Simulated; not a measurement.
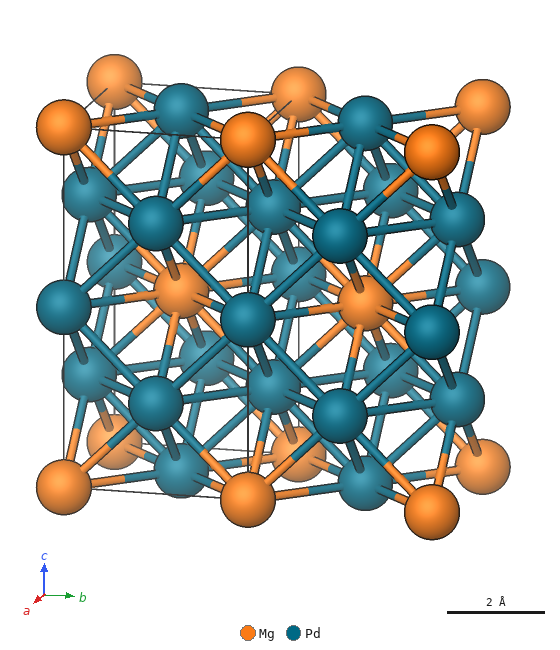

Reference structure: a symmetric starting cell of MgPd₃. The picture is a ball-and-stick view of the conventional cell (2 times the calculation's cell), repeated 1 × 2 × 1 with one cell outlined, seen slightly off an axis. Lengths and directions refer to the drawn axes.

The calculation used DFT PBEsol, scalar-relativistic, plane waves, PAW. Settings: plane-wave cutoff 420 eV; k-point mesh 14 × 14 × 14; occupations gaussian; smearing width 0.1 eV; no spin polarisation.

The variant: The cell is strained by +5.7 % along c and +4.2 % across it (volume +14.9 %), the atoms keeping their fractional coordinates. No relaxation follows. The starting cell wasn't computed here and needn't be at equilibrium, so the pressure needn't be due to the change alone.

**What is the effect?**

The pressure is −16.1 GPa (not all of it need come from the change, since the unchanged cell can be under pressure at this level too). The principal stresses (compression positive) are −16.3 GPa along c and −15.9 GPa across it. All forces vanish by symmetry. Near-neighbour distances before and after: Pd–Pd 2.774 → 2.912 Å, Mg–Pd 2.774 → 2.912 Å, Pd–Pd 2.812 → 2.931 Å, Mg–Pd 2.812 → 2.931 Å. The space group stays I4/mmm (No. 139).

The changed structure in the same view:

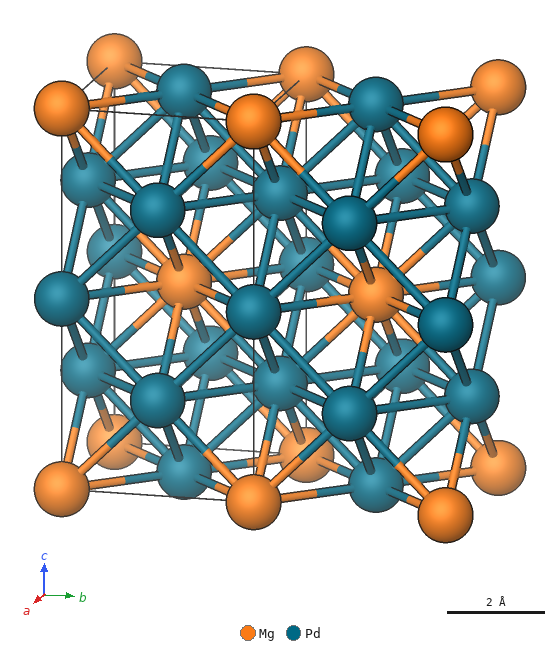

Timing: the PBEsol single point behind this (4 atoms in its input) took 60 s of wall time on one thread (processor not recorded). The command was `dft run input.yaml --threads 1 --pin off --max-ram 1331MiB --backend cpu --events-out ev --progress --plain --runs-dir out`. The program was a development build.
